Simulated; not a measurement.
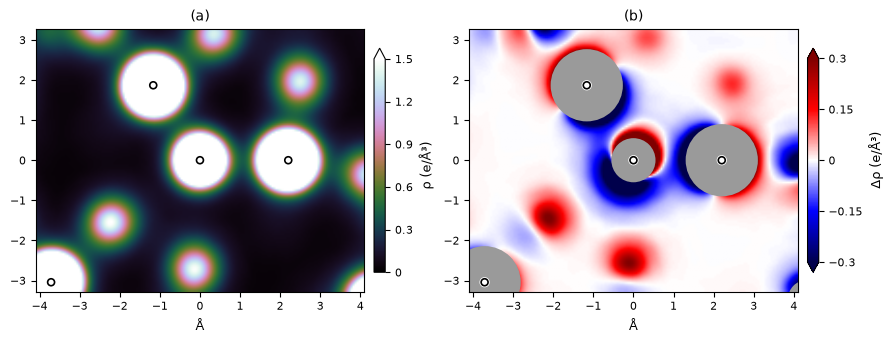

A point defect in In2O3, in a 40-site supercell (relaxed): (a) valence pseudo-density and (b) its difference from the perfect crystal, on a plane through the defect site (centre) and two of its neighbours; periodic copies of the defect may show near the edges. Circles mark nuclei; grey discs cover the cores in (b).

Host space group R-3c; k mesh 3×3×3, Gaussian smearing of 0.05 eV; spin-polarised. Periodic copies of the defect are only 8.0 Å apart, so its states may overlap. The defect started at one place with small seeded moments; other sites and spin states weren't tried.

These are results of an electronic-structure code, DFT PBE, scalar-relativistic, plane waves, PAW, not measurements.

> Which defect is it: an indium vacancy, F on an oxygen site or interstitial Li?

F on an oxygen site: the site holds an atom whose density differs from that of its host twins. Counted by group (filled d shells left out), the cell holds 1 valence electron more than the perfect one, and no moment. The electron count is odd, yet no moment remains: both spins share partly filled bands (by smearing, or filled at some k-points only), which isn't shown to be the ground state.

Run times: 6.4 min (neutral defect) and 12 s (perfect supercell), on 4 threads of Arm Neoverse V1, with other jobs on the host.
